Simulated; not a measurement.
System: Cu3Sn, space group Fm-3m, 4 atoms in the primitive cell.

```
Sn Cu
1.0
     0.00000    3.08303    3.08303
     3.08303    0.00000    3.08303
     3.08303    3.08303    0.00000
Sn Cu
1 3
Direct
  0.00000 0.00000 0.00000
  0.25000 0.25000 0.25000
  0.75000 0.75000 0.75000
  0.50000 0.50000 0.50000
```

r2SCAN, built-in PAW, no spin polarisation, no spin-orbit coupling, 4×4×4 k mesh, 500 eV cutoff, Fermi-Dirac smearing of 0.05 eV.

What will the band structure look like? The path is Γ–X–W–K–Γ–L–U–W–L–K|U–X.

A metal: 3 bands cross the Fermi level along this path. Bands cross the Fermi level on Γ–X, K–Γ, Γ–L, L–U, W–L and L–K, and not on X–W, W–K, U–W and U–X. At X the nearest levels lie 2.83 eV below and 0.22 eV above the Fermi level.

The k mesh is coarse (spacing up to 0.44 Å⁻¹), so the values aren't converged. Spin-orbit coupling is left out, which matters for Sn. The PAW data sets were made with another functional. The cell is at −6 GPa in this functional. The cell comes from a database of computed structures, and whether it is the stable form of this composition wasn't checked.

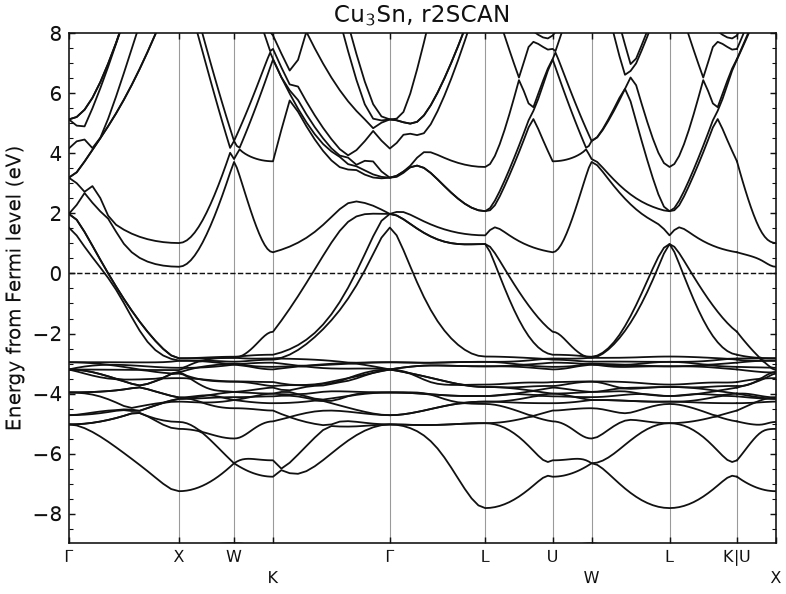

Band structure. Energies are counted from the Fermi level.

Run time: the r2SCAN band structure behind this (4 atoms in its input) took 11 s of wall time on 2 threads of Arm Neoverse V1, with a peak memory of 0.56 GiB. Launch command: `dft run input.yaml --threads 2 --pin off --max-ram 5632MiB --backend cpu --events-out ev --progress --plain --runs-dir out`. The host was shared with other jobs. The program was a development build.
